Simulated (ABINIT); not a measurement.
**Run report: C, Bethe–Salpeter calculation (part 2 of 2)**

C (P6₃/mmc, 4 atoms in the cell); Kohn-Sham DFT of a periodic cell, LDA, PseudoDojo NC SR LDA v0.4.1 standard, BSE, no spin polarisation (ABINIT 10.8.3); cutoff 843.55 eV, 7×7×4 k-mesh, fixed occupations. The structure derives from an entry of the Crystallography Open Database.

**What the program printed, continued**
```
 cartesian forces (eV/Angstrom) at end:
    1      0.00000000000000     0.00000000000000    -0.03657789817246
    2     -0.00000000000000    -0.00000000000000    -0.03657789817246
    3     -0.00000000000000    -0.00000000000000     0.03657789817246
    4     -0.00000000000000    -0.00000000000000     0.03657789817246
 frms,max,avg= 2.1118259E-02 3.6577898E-02   0.000E+00  0.000E+00  0.000E+00 e/A
 length scales=  4.766078258900  4.766078258900  7.783026016900 bohr
              =  2.522099998279  2.522099998279  4.118599997215 angstroms
 Fermi (or HOMO) energy (hartree) =   0.38003   Average Vxc (hartree)=  -0.50387
 Eigenvalues (hartree) for nkpt=  24  k points:
 kpt#   1, nband=  8, wtk=  0.00510, kpt=  0.0000  0.0000  0.0000 (reduced coord)
  -0.41657   -0.19937   -0.12446    0.25939    0.25939    0.36347    0.38003    0.38003
 prteigrs : prtvol=0 or 1, do not print more k-points.

--- !EnergyTerms
iteration_state     : {dtset: 1, }
comment             : Components of total free energy in Hartree
kinetic             :  1.70207286597392E+01
hartree             :  1.94799227628919E+00
xc                  : -8.66459772762414E+00
Ewald energy        : -2.55367483187010E+01
psp_core            :  1.81873993452289E+00
local_psp           : -9.42485786124318E+00
non_local_psp       : -1.27925381355211E+00
total_energy        : -2.41179968505692E+01
total_energy_eV     : -6.56284127780191E+02
band_energy         :  6.59367961258527E-01
...

 Cartesian components of stress tensor (hartree/bohr^3)
  sigma(1 1)=  8.30284128E-04  sigma(3 2)=  0.00000000E+00
  sigma(2 2)=  8.30284127E-04  sigma(3 1)=  0.00000000E+00
  sigma(3 3)= -2.36672734E-05  sigma(2 1)=  0.00000000E+00

-Cartesian components of stress tensor (GPa)         [Pressure= -1.6053E+01 GPa]
- sigma(1 1)=  2.44278024E+01  sigma(3 2)=  0.00000000E+00
- sigma(2 2)=  2.44278024E+01  sigma(3 1)=  0.00000000E+00
- sigma(3 3)= -6.96315223E-01  sigma(2 1)=  0.00000000E+00

================================================================================
== DATASET  2 ==================================================================

--- !DatasetInfo
iteration_state: {dtset: 2, }
dimensions: {natom: 4, nkpt: 196, mband: 17, nsppol: 1, nspinor: 1, nspden: 1, mpw: 1285, }
cutoff_energies: {ecut:  31.0, pawecutdg:  -1.0, }
electrons: {nelect:   1.60000000E+01, charge:   0.00000000E+00, occopt:   1.00000000E+00, tsmear:   1.00000000E-02, }
meta: {optdriver: 0, ionmov: 0, optcell: 0, iscf: -2, paral_kgb: 0, }
...

 mkfilename : getden/=0, take file _DEN from output of DATASET   1.

 Exchange-correlation functional for the present dataset will be:
  LDA: Perdew-Wang 92 LSD fit to Ceperley-Alder data - ixc=7
  J.P.Perdew and Y.Wang, PRB 45, 13244 (1992)

 Real(R)+Recip(G) space primitive vectors, cartesian coordinates (Bohr,Bohr^-1):
 R(1)=  4.7660783  0.0000000  0.0000000  G(1)=  0.2098161  0.1211374  0.0000000
 R(2)= -2.3830391  4.1275448  0.0000000  G(2)=  0.0000000  0.2422748  0.0000000
 R(3)=  0.0000000  0.0000000  7.7830260  G(3)=  0.0000000  0.0000000  0.1284847
 Unit cell volume ucvol=  1.5310926E+02 bohr^3
 Angles (23,13,12)=  9.00000000E+01  9.00000000E+01  1.20000000E+02 degrees

 getcut: wavevector=  0.0000  0.0000  0.0000  ngfft=  24  24  40
         ecut(hartree)=     31.000   => boxcut(ratio)=   2.00911
--------------------------------------------------------------------------------

================================================================================
 Non-SCF case, kpt    1 (  0.01571  0.03000  0.07750), residuals and eigenvalues=
  2.16E-13  8.43E-13  2.03E-13  7.37E-13  1.24E-13  3.15E-13  2.53E-13  1.42E-13
  2.33E-13  6.09E-13  4.98E-13  7.53E-13  2.71E-13  3.61E-13  7.61E-11  5.24E-08
  1.43E-05
 -4.1359E-01 -2.1275E-01 -1.0590E-01  2.5304E-01  2.5740E-01  3.5141E-01
  3.7072E-01  3.7412E-01  5.5807E-01  5.6094E-01  6.0012E-01  6.7124E-01
  7.2719E-01  7.3057E-01  9.0594E-01  1.0103E+00  1.0280E+00
 prteigrs : prtvol=0 or 1, do not print more k-points.

--- !ResultsGS
iteration_state: {dtset: 2, }
comment   : Summary of ground state results
lattice_vectors:
- [  4.7660783,   0.0000000,   0.0000000, ]
- [ -2.3830391,   4.1275448,   0.0000000, ]
- [  0.0000000,   0.0000000,   7.7830260, ]
lattice_lengths: [   4.76608,    4.76608,    7.78303, ]
lattice_angles: [ 90.000,  90.000, 120.000, ] # degrees, (23, 13, 12)
lattice_volume:   1.5310926E+02
convergence: {deltae:  0.000E+00, res2:  0.000E+00, residm:  9.993E-13, diffor:  0.000E+00, }
etotal    :  -2.41179969E+01
entropy   :   0.00000000E+00
fermie    :   3.80028940E-01
cartesian_stress_tensor: null
pressure_GPa: null
xred      :
- [  6.6667E-01,   3.3333E-01,   9.3750E-01,  C]
- [  3.3333E-01,   6.6667E-01,   4.3750E-01,  C]
- [  6.6667E-01,   3.3333E-01,   5.6250E-01,  C]
- [  3.3333E-01,   6.6667E-01,   6.2500E-02,  C]
cartesian_forces: null
force_length_stats: {min: null, max: null, mean: null, }
...

 Integrated electronic density in atomic spheres:
 ------------------------------------------------
 Atom  Sphere_radius  Integrated_density
    1        2.00000          4.64972023
    2        2.00000          4.64972023
    3        2.00000          4.64972023
    4        2.00000          4.64972023
================================================================================

 ----iterations are completed or convergence reached----

 Mean square residual over all n,k,spin=   45.836E-14; max=  99.928E-14
 reduced coordinates (array xred) for    4 atoms
       0.666666666667      0.333333333333      0.937500000000
       0.333333333333      0.666666666667      0.437500000000
       0.666666666667      0.333333333333      0.562500000000
       0.333333333333      0.666666666667      0.062500000000

 cartesian coordinates (angstrom) at end:
    1      1.26104999913955     0.72806755647788     3.86118749738861
    2     -0.00000000000000     1.45613511295576     1.80188749878135
    3      1.26104999913955     0.72806755647788     2.31671249843317
    4     -0.00000000000000     1.45613511295576     0.25741249982591
 length scales=  4.766078258900  4.766078258900  7.783026016900 bohr
              =  2.522099998279  2.522099998279  4.118599997215 angstroms
 Eigenvalues (hartree) for nkpt= 196  k points:
 kpt#   1, nband= 17, wtk=  0.00510, kpt=  0.0157  0.0300  0.0775 (reduced coord)
  -0.41359   -0.21275   -0.10590    0.25304    0.25740    0.35141    0.37072    0.37412
   0.55807    0.56094    0.60012    0.67124    0.72719    0.73057    0.90594    1.01030
   1.02804
 prteigrs : prtvol=0 or 1, do not print more k-points.

================================================================================
== DATASET  3 ==================================================================

--- !DatasetInfo
iteration_state: {dtset: 3, }
dimensions: {natom: 4, nkpt: 196, mband: 11, nsppol: 1, nspinor: 1, nspden: 1, mpw: 931, }
cutoff_energies: {ecut:  25.0, pawecutdg:  -1.0, }
electrons: {nelect:   1.60000000E+01, charge:   0.00000000E+00, occopt:   1.00000000E+00, tsmear:   1.00000000E-02, }
meta: {optdriver: 99, bs_calctype: 1, bs_algorithm: 2, }
...

 mkfilename : getwfk/=0, take file _WFK from output of DATASET   2.

 mkfilename : getden/=0, take file _DEN from output of DATASET   1.

 Exchange-correlation functional for the present dataset will be:
  LDA: Perdew-Wang 92 LSD fit to Ceperley-Alder data - ixc=7
  J.P.Perdew and Y.Wang, PRB 45, 13244 (1992)

 Exciton: Calculation of dielectric properties by solving the Bethe-Salpeter equation
 in frequency domain and reciprocal space on a transitions basis set.
 Based on a program developed by L. Reining, V. Olevano, F. Sottile,
 S. Albrecht, and G. Onida. Incorporated in ABINIT by M. Giantomassi.

 Real(R)+Recip(G) space primitive vectors, cartesian coordinates (Bohr,Bohr^-1):
 R(1)=  4.7660783  0.0000000  0.0000000  G(1)=  0.2098161  0.1211374  0.0000000
 R(2)= -2.3830391  4.1275448  0.0000000  G(2)=  0.0000000  0.2422748  0.0000000
 R(3)=  0.0000000  0.0000000  7.7830260  G(3)=  0.0000000  0.0000000  0.1284847
 Unit cell volume ucvol=  1.5310926E+02 bohr^3
 Angles (23,13,12)=  9.00000000E+01  9.00000000E+01  1.20000000E+02 degrees

--- Pseudopotential description ------------------------------------------------
- pspini: atom type   1  psp file is ./C.upf
   6.00000   4.00000  180309                  znucl, zion, pspdat
12 -1012 1 -1 1234                            pspcod,pspxc,lmax,lloc,mmax
     nproj     2     2

--------------------------------------------------------------------------------

 ==== K-mesh for the wavefunctions ====
 Number of points in the irreducible wedge :   196
 Reduced coordinates and weights :

     1)     1.57142857E-02  3.00000000E-02  7.75000000E-02       0.00510
     2)     1.58571429E-01  3.00000000E-02  7.75000000E-02       0.00510
     3)     3.01428571E-01  3.00000000E-02  7.75000000E-02       0.00510
     4)     4.44285714E-01  3.00000000E-02  7.75000000E-02       0.00510
   [... 192 further points ...]

 Together with 24 symmetry operations and time-reversal symmetry
 yields   196 points in the full Brillouin Zone.

 ==== Q-mesh for the screening function ====
 Number of points in the irreducible wedge :    24
 Reduced coordinates and weights :

     1)     0.00000000E+00  0.00000000E+00  0.00000000E+00       0.00510
     2)     1.42857143E-01  0.00000000E+00  0.00000000E+00       0.03061
     3)     2.85714286E-01  0.00000000E+00  0.00000000E+00       0.03061
     4)     4.28571429E-01  0.00000000E+00  0.00000000E+00       0.03061
   [... 20 further points ...]

 Together with 24 symmetry operations and time-reversal symmetry
 yields   196 points in the full Brillouin Zone.

 vcoul_init : cutoff-mode = AUXILIARY_FUNCTION
 q-points for optical limit:   1
     1)      0.000010    0.000020    0.000030
 setmesh: FFT mesh size selected  =    12x   12x   24
          total number of points  =         3456

 ==== Fundamental parameters for the solution of the Bethe-Salpeter equation: ====
 Algorithm: Haydock technique.
 Dimension of the v, W matrices,  npweps  = 23
 Cutoff for the wavefunctions,    npwwfn  = 941
 Number of k-points in the IBZ,   nkibz   = 196
 Highest empty band included,     nband   = 11
 === Spin UP ===
 Number of resonant transitions          2352
 Lowest occupied state                   5
 Highest occupied state                  8
 Lowest unoccupied state                 9
 Highest unoccupied state                11
 Minimum frequency [eV]           Emin    =   0.00
 Maximum frequency [eV]           Emax    =  12.00
 Frequency step [eV]              dE      =   0.05
 Lorentzian broadening [eV]       eta     =   0.15
 RPA L0 with KS energies and KS wavefunctions
 Local fields effects (v term) included
 Excitonic effects (W term) included
 Full W_GG' included
 W is approximated with the model dielectric function
 Resonant-only calculation (Hermitian case)

 Calculating epsilon_Macro(q-->0,w), along the following directions:
 q = (  0.656919  0.000000  0.000000) [r.l.u.]
 q = (  0.000000  0.656919  0.000000) [r.l.u.]
 q = (  0.000000  0.000000  1.238707) [r.l.u.]
 q = (  0.758545 -0.379272  0.000000) [r.l.u.]
 q = (  0.000000  0.656919  0.000000) [r.l.u.]
 q = (  0.000000  0.000000  1.238707) [r.l.u.]
 Number of electrons calculated from density =   15.9992; Expected =   16.0000
 average of density, n =  0.104495
 r_s =    1.3171
 omega_plasma =   31.1820 [eV]

 Writing KS-RPA macroscopic dielectric function without local fields to file: runo_DS3_RPA_NLF_MDF
 Writing GW-RPA macroscopic dielectric function without local fields to file: runo_DS3_GW_NLF_MDF
 >>> Haydock algorithm converged twice within haydock_tol=   2.00E-02 after 160 iterations.
 >>> Haydock algorithm converged twice within haydock_tol=   2.00E-02 after 161 iterations.
 >>> Haydock algorithm converged twice within haydock_tol=   2.00E-02 after 144 iterations.
 >>> Haydock algorithm converged twice within haydock_tol=   2.00E-02 after 134 iterations.
 >>> Haydock algorithm converged twice within haydock_tol=   2.00E-02 after 161 iterations.
 >>> Haydock algorithm converged twice within haydock_tol=   2.00E-02 after 144 iterations.
 Writing EXC Macroscopic dielectric function to file: runo_DS3_EXC_MDF

 Macroscopic dielectric function:
 omega [eV] <KS_RPA_nlf>  <GW_RPA_nlf>  <BSE>
   0.0000   4.3630   0.0000   4.3630   0.0000   4.9189   0.0000
   0.0500   4.3630   0.0005   4.3630   0.0005   4.9190   0.0008
   0.1000   4.3633   0.0010   4.3633   0.0010   4.9194   0.0016
   0.1500   4.3637   0.0015   4.3637   0.0015   4.9201   0.0025
   0.2000   4.3643   0.0020   4.3643   0.0020   4.9211   0.0033
   0.2500   4.3651   0.0026   4.3651   0.0026   4.9223   0.0041
   0.3000   4.3660   0.0031   4.3660   0.0031   4.9238   0.0049
   0.3500   4.3671   0.0036   4.3671   0.0036   4.9256   0.0057
   0.4000   4.3684   0.0041   4.3684   0.0041   4.9276   0.0066
   0.4500   4.3699   0.0046   4.3699   0.0046   4.9300   0.0074

== END DATASET(S) ==============================================================
================================================================================

 -outvars: echo values of variables after computation  --------
            acell      4.7660782589E+00  4.7660782589E+00  7.7830260169E+00 Bohr
           etotal1    -2.4117996851E+01
           etotal3     0.0000000000E+00
            fcart1     1.1299206924E-28  1.9570800477E-28 -7.1132686690E-04
                      -1.1299206924E-28 -6.5236001591E-29 -7.1132686690E-04
                      -0.0000000000E+00 -5.6051938573E-45  7.1132686690E-04
                      -0.0000000000E+00 -1.3047200318E-28  7.1132686690E-04
            fcart3     0.0000000000E+00  0.0000000000E+00  0.0000000000E+00
                       0.0000000000E+00  0.0000000000E+00  0.0000000000E+00
                       0.0000000000E+00  0.0000000000E+00  0.0000000000E+00
                       0.0000000000E+00  0.0000000000E+00  0.0000000000E+00
            rprim      1.0000000000E+00  0.0000000000E+00  0.0000000000E+00
                      -5.0000000000E-01  8.6602540380E-01  0.0000000000E+00
                       0.0000000000E+00  0.0000000000E+00  1.0000000000E+00
           strten1     8.3028412754E-04  8.3028412708E-04 -2.3667273395E-05
                       0.0000000000E+00  0.0000000000E+00  0.0000000000E+00
           strten3     0.0000000000E+00  0.0000000000E+00  0.0000000000E+00
                       0.0000000000E+00  0.0000000000E+00  0.0000000000E+00
           xangst      1.2610499991E+00  7.2806755648E-01  3.8611874974E+00
                      -4.6668224808E-17  1.4561351130E+00  1.8018874988E+00
                       1.2610499991E+00  7.2806755648E-01  2.3167124984E+00
                      -4.6668224808E-17  1.4561351130E+00  2.5741249983E-01
             xred      6.6666666667E-01  3.3333333333E-01  9.3750000000E-01
                       3.3333333333E-01  6.6666666667E-01  4.3750000000E-01
                       6.6666666667E-01  3.3333333333E-01  5.6250000000E-01
                       3.3333333333E-01  6.6666666667E-01  6.2500000000E-02
 Calculation completed.
```

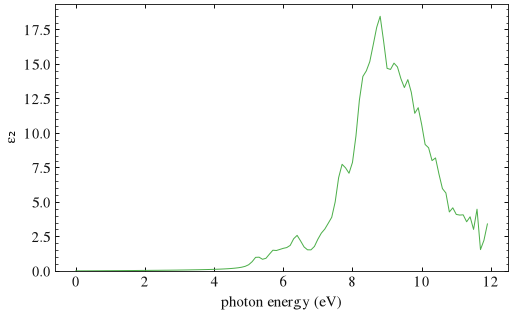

Figure 1. Imaginary part of the dielectric function (first component that the program prints). The highest peak, 18.5, lies at 8.80 eV.

The run was set up as follows.

**Input**
```
ndtset 3

pp_dirpath "./"
pseudos "C.upf"

acell 4.7660782589 4.7660782589 7.7830260169
rprim
     1.0000000000     0.0000000000     0.0000000000
    -0.5000000000     0.8660254038     0.0000000000
     0.0000000000     0.0000000000     1.0000000000
ntypat 1
znucl 6
natom 4
typat 1 1 1 1
xred
            2/3            1/3   0.9375000000
            1/3            2/3   0.4375000000
            2/3            1/3   0.5625000000
            1/3            2/3   0.0625000000

ecut 31.0

kptopt 1
ngkpt 7 7 4
nshiftk 1
shiftk 0.11 0.21 0.31
chksymbreak 0
istwfk *1

ixc 7

occopt 1

nstep 80
diemac 6.0

iomode 3
prteig 0
prtebands 0

nband1 8
tolvrs1 1.0e-12
prtden1 1
prtwf1 0
ngkpt1 7 7 4
nshiftk1 1
shiftk1 0.0 0.0 0.0

iscf2 -2
getden2 1
nband2 17
nbdbuf2 4
tolwfr2 1.0e-12
nstep2 120
prtden2 0

optdriver3 99
getwfk3 2
getden3 1
bs_calctype3 1
mbpt_sciss3 0.0 eV
bs_exchange_term3 1
bs_coulomb_term3 21
mdf_epsinf3 5.67
bs_coupling3 0
bs_algorithm3 2
bs_haydock_niter3 200
bs_haydock_tol3 0.02 0.0
bs_loband3 5
nband3 11
ecutwfn3 25.0
ecuteps3 2.0
bs_freq_mesh3 0.0 12.0 0.05 eV
zcut3 0.15 eV
inclvkb3 2
```

Launch command:
```bash
mpirun --bind-to none -np 4 abinit run.abi > log 2>&1
```

**Summary**

| quantity | value |
| --- | --- |
| outcome | converged |
| space group (tolerance 0.01 Å) | P6₃/mmc (194) |
| electrons treated | 16 |
| free energy | −656.2841 eV |
| Fermi energy | 10.341 eV |
| pressure | −16.05 GPa |
| largest force (length of the vector) | 0.037 eV/Å |
| hardware | 4 threads of Intel Xeon (Granite Rapids), 128 GiB of memory available, shared host |

**Notes**

Further notes kept with the run: Slow version without MPI-IO support. Processors send data to master; Wrong value for nkref: nkref= 196 nkbz= 4704 nkbzmx =9408; Hacking the rottb tables!. Points of doubt noted for this run: cutoff too low for stress; k mesh coarse for spectra.
